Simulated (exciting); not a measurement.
The exciting input:

```xml
<input>
  <title>Ir</title>
  <structure speciespath="./" tshift="false">
    <crystal scale="1">
      <basevect>0.000000000000 3.619959364333 3.619959364333</basevect>
      <basevect>3.619959364333 0.000000000000 3.619959364333</basevect>
      <basevect>3.619959364333 3.619959364333 0.000000000000</basevect>
    </crystal>
    <species speciesfile="Ir.xml" rmt="2.3">
      <atom coord="0.000000000000 0.000000000000 0.000000000000"/>
    </species>
  </structure>
  <groundstate do="fromscratch" ngridk="9 9 9" rgkmax="9" gmaxvr="14" lmaxapw="10" lmaxmat="10" lmaxvr="8" xctype="GGA_PBE_SOL" stype="Fermi Dirac" swidth="0.00183747" nempty="20" ValenceRelativity="iora*" epsengy="1e-05" epspot="1e-05" maxscl="60" outputlevel="normal">
    <spin spinorb="true"/>
  </groundstate>
  <properties>
    <bandstructure>
      <plot1d>
        <path steps="80">
          <point coord="0 0 0" label="G"/>
          <point coord="0.5 0 0.5" label="X"/>
          <point coord="0.5 0.25 0.75" label="W"/>
          <point coord="0.375 0.375 0.75" label="K"/>
          <point coord="0 0 0" label="G"/>
          <point coord="0.5 0.5 0.5" label="L"/>
          <point coord="0.625 0.25 0.625" label="U"/>
          <point coord="0.5 0.25 0.75" label="W"/>
          <point coord="0.5 0.5 0.5" label="L"/>
          <point coord="0.375 0.375 0.75" label="K" breakafter="true"/>
          <point coord="0.625 0.25 0.625" label="U"/>
          <point coord="0.5 0 0.5" label="X"/>
        </path>
      </plot1d>
    </bandstructure>
    <dos nwdos="300" winddos="-0.6 0.5" inttype="tetra" ngrdos="100" nsmdos="1"/>
  </properties>
</input>
```

System: fcc Ir, space group Fm-3m (No. 225), 1 atom in the primitive cell.

Method: PBEsol, all-electron LAPW+lo, shipped species files, valence relativity iora*, spin-orbit coupling, no magnetisation, 9×9×9 k mesh, Fermi-Dirac smearing of 0.05 eV (exciting sodium).

Predict the main features of the band structure and density of states. The path is Γ–X–W–K–Γ–L–U–W–L–K|U–X.

A metal: 8 spinor bands cross the Fermi level along this path (the two partners of a degenerate pair count as two). Bands cross the Fermi level on Γ–X, X–W, K–Γ, Γ–L and U–X, and not on W–K, L–U, U–W, W–L and L–K. At K the nearest levels lie 0.89 eV below and 0.71 eV above the Fermi level. The density of states at the Fermi level is about 0.93 per eV and cell (mean within 0.25 eV).

The k mesh is thin for a metal, so its Fermi level is uncertain by some hundredths of an eV. The k mesh is thin for a density of states, so fine features aren't converged. Bands are joined in order of energy, so crossings between the computed points show as kinks or gaps.

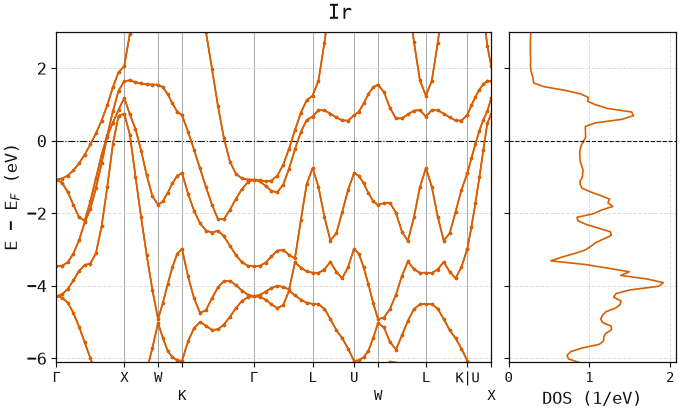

Band structure and density of states. Energies are counted from the Fermi level.

Time and hardware: the PBEsol band structure with spin-orbit coupling behind this needed 95 s on one thread of Arm Neoverse V2. The command was `OMP_NUM_THREADS=1 exciting_smp`. The host was shared with other jobs, which can slow a run.
